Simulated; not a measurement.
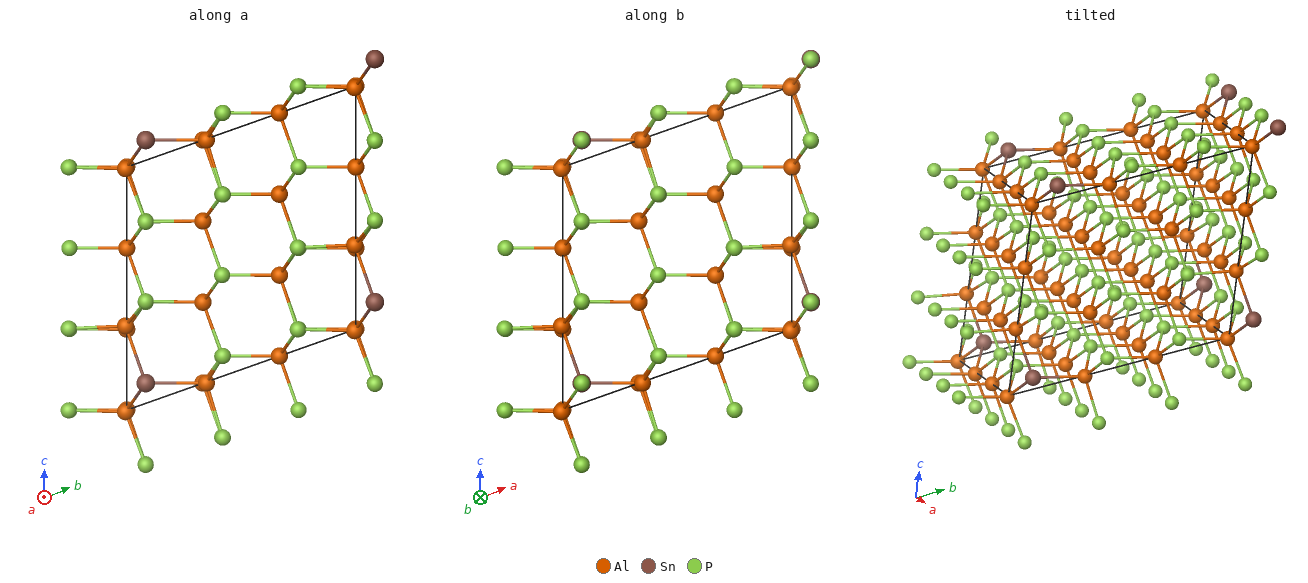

The figure gives a ball-and-stick picture of the atoms, viewed along the a axis, along the b axis and slightly off an axis. The outline marks the simulation cell. Some atoms of the next cells are drawn as well.

The box has a = 11.56 Å, b = 11.56 Å, c = 11.56 Å, α = 60.00°, β = 60.00°, γ = 60.00°.

Connected in the drawing: Al–P up to 2.96 Å, Al–Sn up to 2.75 Å (cut-off distances).

The composition is Al₂₇SnP₂₆.

> Give the crystal system and centring.

Face-centred cubic.

> Give the coordination environment of P.

Four Al in a tetrahedral arrangement at about 2.3 Å.

> How many neighbours does Sn have, and of what kind?

Four Al in a tetrahedral arrangement at about 2.5 Å.

> How do the bonded atoms link up through the crystal?

The bonds build a three-dimensional framework.

Starting structure: a structure as deposited in the Crystallography Open Database, repeated into a supercell with a point defect put in. The atoms were relaxed in a fixed cell with the program, DFT, PBE, plane-wave PAW, scalar-relativistic.

Timing: the run behind this (54 atoms in its input) took 3.1 min (wall time) on one thread of Arm Neoverse V1, with a peak memory of 1.7 GiB. The host was shared, so the time is rough. The program was a development build.
